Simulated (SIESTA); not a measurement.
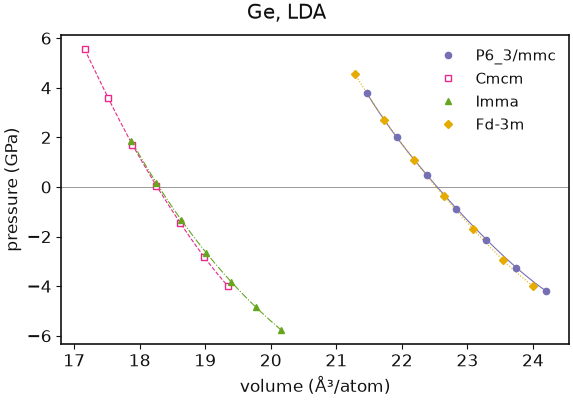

**Figure.** Pressure against volume, with one curve for each structure, for Ge.

Settings that differ: P6_3/mmc: k mesh 8×8×4; Cmcm: k mesh 10×10×6; Imma: k mesh 11×11×11; Fd-3m: k mesh 8×8×8.

The fitted equilibrium volumes, smallest first, are Cmcm 18.265, Imma 18.293, Fd-3m 22.515, P6_3/mmc 22.537 Å³/atom. The fitted bulk moduli, smallest first, are P6_3/mmc 68.8, Fd-3m 71.3, Imma 75.5, Cmcm 78.8 GPa. For P6_3/mmc, the pressure falls from 3.79 GPa at volume 21.46 Å³/atom to −4.20 GPa at 24.20 Å³/atom, and changes sign near 22.54 Å³/atom. For Cmcm, the pressure falls from 5.56 GPa at volume 17.16 Å³/atom to −4.00 GPa at 19.35 Å³/atom, and changes sign near 18.27 Å³/atom. For Imma, the pressure falls from 1.85 GPa at volume 17.87 Å³/atom to −5.76 GPa at 20.16 Å³/atom, and changes sign near 18.30 Å³/atom.

Method: DFT in numerical atomic orbitals with pseudopotentials, no spin polarisation; energies at scaled volumes of the given cell, shape and fractions fixed, counted from the fit's minimum, third-order Birch-Murnaghan fit (SIESTA 5.4.2). Level: LDA.

occupations Fermi–Dirac; smearing width 0.05 eV; potentials PseudoDojo 0.4 standard, converted to PSML, two zetas on semicore shells.

Caveats: mulliken charges mean little with such far-reaching orbitals; the atomic fractions, and in a volume scan the shape, are frozen while scaling, which makes layered, chain and framework solids too stiff.

Run times: 4 timed runs behind this (LDA equation of state; inputs of 2 to 4 atoms) needed 7.4 to 26 min of wall time each, on one thread of various AMD EPYC, Arm Neoverse and Intel Xeon processors. The hosts were shared, so the times are rough.
